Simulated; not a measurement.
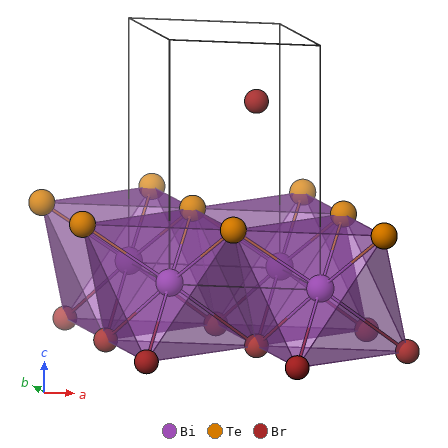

System: BiTeBr, space group P3m1 (No. 156). The picture shows the conventional cell.

Starting cell:
```xyz
3
Lattice="4.3194 0.0000 0.0000 -2.1597 3.7407 0.0000 0.0000 0.0000 6.8381" Properties=species:S:1:pos:R:3 pbc="T T T"
Bi    0.0000    0.0000    0.0453
Te    0.0000    2.4938    1.7710
Br    2.1597    1.2469    5.0219
```

Input of one of the runs behind the figure:
```
crystal:
  lattice:
    - [4.3096251506, 0.0, 0.0]
    - [-2.1548125753, 3.7322448612, 0.0]
    - [0.0, 0.0, 6.80777322]
  atoms:
    - { symbol: Bi, position: [0.0, 0.0, 0.00614795] }
    - { symbol: Te, position: [0.33333333, 0.66666667, 0.26093199] }
    - { symbol: Br, position: [0.66666667, 0.33333333, 0.73292006] }
basis:
  ecutwfc: 500
kpoints:
  mp_grid: { grid: [6, 6, 4] }
hamiltonian:
  xc: r2scan
scf:
  occupations: { method: gaussian, width: 0.02 }
output:
  forces: true
  stress: true
  eigenvalues: true
  write_density: true
  write_potential: true
  elf: true
  volumetric_format: npy
relax:
  adjacent_minimum: "off"
  f_tol: 0.005
  max_steps: 80
  cell: { stress_tol: 0.05 }
```

Run as:
```bash
dft run input.yaml --threads 1 --pin off --max-ram 2560MiB --backend cpu --events-out ev --progress --plain --runs-dir out
```

Method: third-order Birch-Murnaghan fit to density functional energies at scaled volumes of the given relaxed cell, shape and atoms relaxed at each volume (as far as symmetry leaves them free); energies count from the fitted minimum; plane waves with PAW datasets, Γ-centred k mesh. Level: r2SCAN, no spin polarisation.

- wave cutoff: 500 eV
- k mesh: 6×6×4
- occupations: Gaussian
- smearing width: 0.02 eV

Predict the energy above the minimum and pressure against volume. The volume takes the values 32.410, 33.514, 34.619, 35.724, 36.829, 37.934, 39.039, 40.512 Å³/atom.

A third-order Birch–Murnaghan fit gives V0 = 36.92 Å³/atom, B0 = 11.7 GPa. The energy above the minimum is 36.3 meV/atom at volume 32.410 Å³/atom and 7.6 meV/atom at 40.512 Å³/atom; the lowest computed point is at volume 36.829 Å³/atom (0.0 meV/atom). The pressure falls from 3.27 GPa at volume 32.410 Å³/atom to −0.49 GPa at 40.512 Å³/atom, and changes sign near 36.9 Å³/atom.

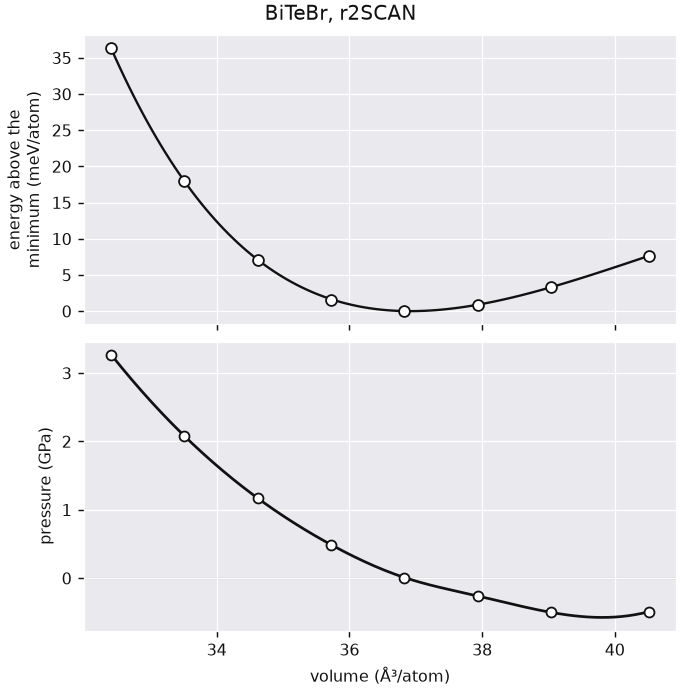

Note: pressure derivative unusual.

Wall-clock times with 3 atoms in the input, where recorded: r2SCAN fixed-volume relaxation (7 runs), 1.9 to 2.9 min each; r2SCAN cell relaxation, 2.7 min. They ran on one thread of Intel Xeon at 2.5 GHz (Skylake/Cascade Lake). Each time covers all that its run computed. The hosts were shared, and the program was a development build.
